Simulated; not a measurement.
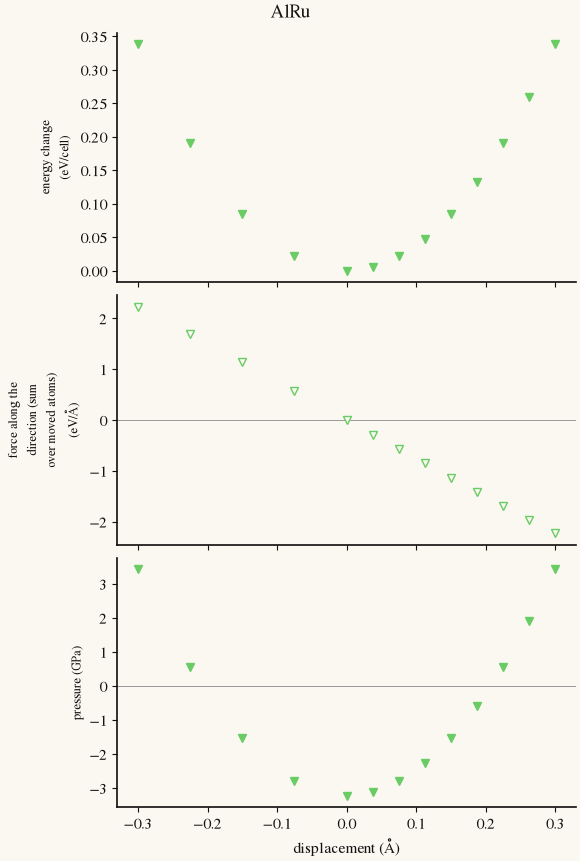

Plotted: energy change, force along the direction (sum over moved atoms) and pressure against displacement for AlRu, space group Pm-3m (No. 221).

The given structure:
```yaml
crystal:
  lattice:
    - [2.99160, 0.00000, 0.00000]
    - [0.00000, 2.99160, 0.00000]
    - [0.00000, 0.00000, 2.99160]
  atoms:
    - { symbol: Al, position: [0.00000, 0.00000, 0.00000] }
    - { symbol: Ru, position: [0.50000, 0.50000, 0.50000] }
```

Computed with an electronic-structure code: all atoms of one element of a crystal moved along a line, all else fixed, by plane-wave density functional theory with PAW datasets, free energies less that of the undisturbed cell, pressure positive in compression; scalar-relativistic. Level: PBEsol, no spin polarisation.

wave cutoff 420 eV; k mesh 16×16×16; occupations Gaussian; smearing width 0.15 eV; k shift (0, 0, 0) (mesh steps); start as given; moved element Al; direction (−1, 0, 0) (Cartesian unit vector).

The points at displacement −0.225, −0.075, 0.15 and 0.3 follow from computed ones by symmetry.

**Is the given structure stable along this path?**

Yes: the energy rises on both sides of the starting structure, which is therefore a minimum along this path.

**Read off the course of the force along the direction (sum over moved atoms).**

It falls from 2.23 eV/Å at displacement −0.3000 Å to −2.23 eV/Å at 0.3000 Å, and changes sign near 0.000 Å.

Caveats: reference crystal is not relaxed.

The computed values:

```csv
displacement (Å),energy change (eV/cell),force along the direction (sum over moved atoms) (eV/Å),pressure (GPa)
-0.3000,0.3383,2.23,3.425
-0.2250,0.1913,1.69,0.564
-0.1500,0.0853,1.13,-1.528
-0.0750,0.0214,0.57,-2.803
0.0000,0.0000,0.00,-3.232
0.0375,0.0053,-0.28,-3.125
0.0750,0.0214,-0.57,-2.803
0.1125,0.0480,-0.85,-2.270
0.1500,0.0853,-1.13,-1.528
0.1875,0.1331,-1.41,-0.581
0.2250,0.1913,-1.69,0.564
0.2625,0.2597,-1.96,1.902
0.3000,0.3383,-2.23,3.425
```

Time and hardware: 9 of the runs behind this (PBEsol single point; inputs of 2 atoms) took 3.1 to 23 s of wall time each (median 21 s), on one thread of Intel Xeon at 2.5 GHz (Skylake/Cascade Lake) or Intel Xeon at 2.7 GHz. Launch command: `dft run input.yaml --threads 1 --pin off --max-ram 2560MiB --backend cpu --events-out ev --progress --plain --runs-dir out`. The hosts were shared with other jobs. The program was a development build.
